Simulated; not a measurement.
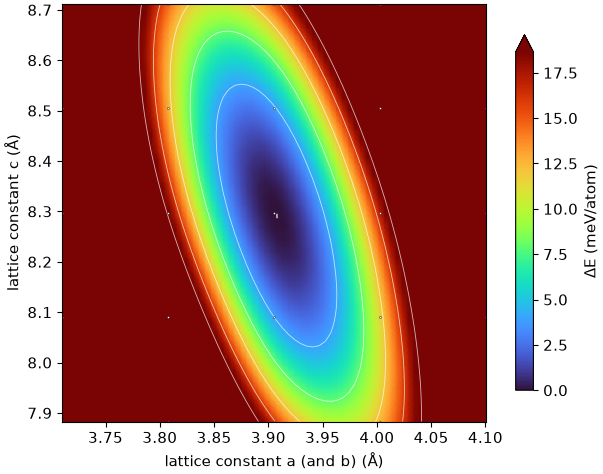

BiBrO (P4/nmm, No. 129; 6 atoms in the cell). The energy is mapped over the lattice constants a and c of the conventional cell. First axis: lattice constant a (and b). Second axis: lattice constant c. Nothing is relaxed (fractional coordinates fixed). The grid has 5 × 5 points. All energies are given in meV/atom relative to the lowest grid point. Computed with DFT PBEsol, scalar-relativistic, plane waves, PAW. Settings: cutoff 520 eV, k-mesh 8×8×4 in the order of the run's cell vectors, gaussian smearing 0.05 eV, no spin polarisation.

The picture shows a smooth colour map with a few white contour lines, dots at the grid points, one colour for all values above the top of the scale. Between grid points the surface is interpolated.

Question: Where is the minimum, and how stiff is the well along each coordinate?

Answer: The interpolated minimum is at lattice constant a (and b) ≈ 3.905 Å, lattice constant c ≈ 8.298 Å. The curvatures there are about 23 eV/Å² and 1.1 eV/Å², with a cross term of about 3 eV/Å² (per cell of 6 atoms). Round the minimum the valley is strongly tilted: raising lattice constant a (and b) shifts the best value of lattice constant c downwards (coupling k₁₂/√(k₁₁k₂₂) about 0.6).

Cost: the run behind this (6 atoms in its input) took 5.7 min on 2 threads of Arm Neoverse N1. The command was `dft run input.yaml --threads 2 --pin off --max-ram 4096MiB --backend cpu --events-out ev --progress --plain --runs-dir out`. The host was shared with other jobs. The program was a development build.
